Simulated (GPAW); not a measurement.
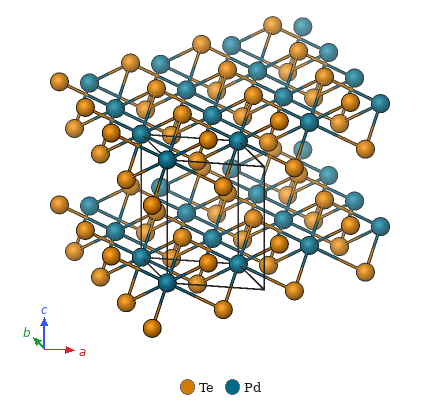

Te₂Pd (space group P-3m1, No. 164): an entry of the Crystallography Open Database, as set up for an electronic-structure calculation.

Bonds are taken as Pd–Te below 3 Å. The graph is simplified in the usual way: terminal and isolated atoms are pruned, two-connected atoms become edges.

Question: What kind of net remains, and which atoms are its nodes?

Answer: A binodal (3,6)-connected, two-periodic (layers) net: Te is a 3-connected node; Pd is a 6-connected node, in the ratio 2:1.

Question: Which named net is it?

Answer: It is the kgd net, known from the layers of CdI2 (1T type).

Question: How do the layers lie?

Answer: The layers lie parallel to (001).

Question: Give the first four terms of the coordination sequence (nodes one, two, three … edges away).

Answer: Te: 3, 12, 9, 24; Pd: 6, 6, 18, 12.

Question: Give the point symbol of each node (shortest cycle at each angle).

Answer: Te: 4³; Pd: 4⁶·6⁶·8³.

Time and hardware: the PBE single point behind this (3 atoms in its input) took 54 s of wall time on one thread of Arm Neoverse V1. The host was shared with other jobs.
